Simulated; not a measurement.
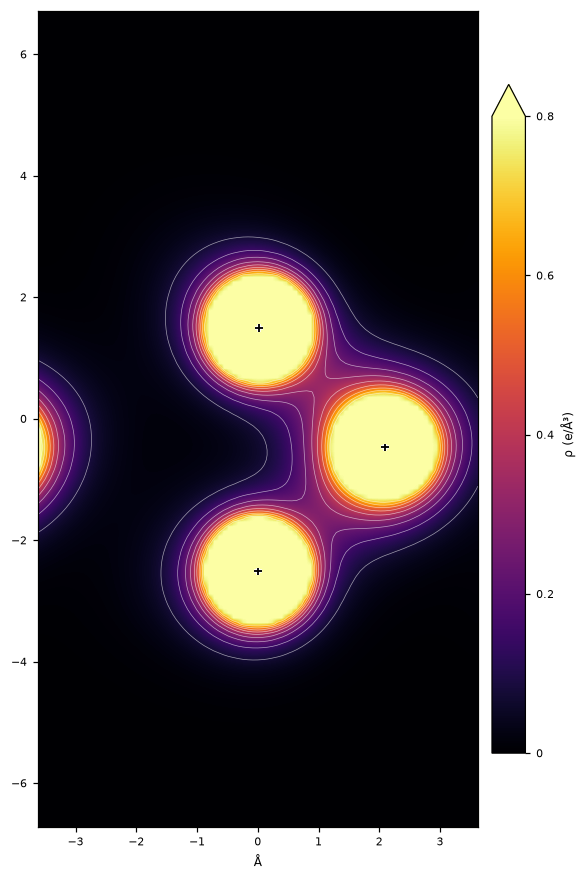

The valence pseudo-density on a plane through atoms (crosses mark nuclei in the plane).

Theory: DFT PBE+D3(BJ), scalar-relativistic, plane waves, PAW.

Candidates:
A. InSb (slab), a = 9.26 Å, b = 6.55 Å, c = 22.63 Å, α = 90.00°, β = 90.00°, γ = 90.00°. Not relaxed (largest force component 0.7 eV/Å).
B. InAs, a = 6.11 Å, b = 6.11 Å, c = 6.11 Å, α = 90.00°, β = 90.00°, γ = 90.00°. Space group F-43m.

> Which candidate gave the map?

Candidate A: InSb on the (100) plane of the calculation cell, a cut from vacuum to vacuum, which holds In and Sb. In–Sb (2.86 Å): ρ at the midpoint is about 0.33 e/Å³.

Of two timed runs behind this, the shorter took 4.5 s of wall time and the longer 21 s, on 4 to 8 threads of Arm Neoverse V1 or Intel Xeon 6975P-C (Granite Rapids). Shared hosts; development build.
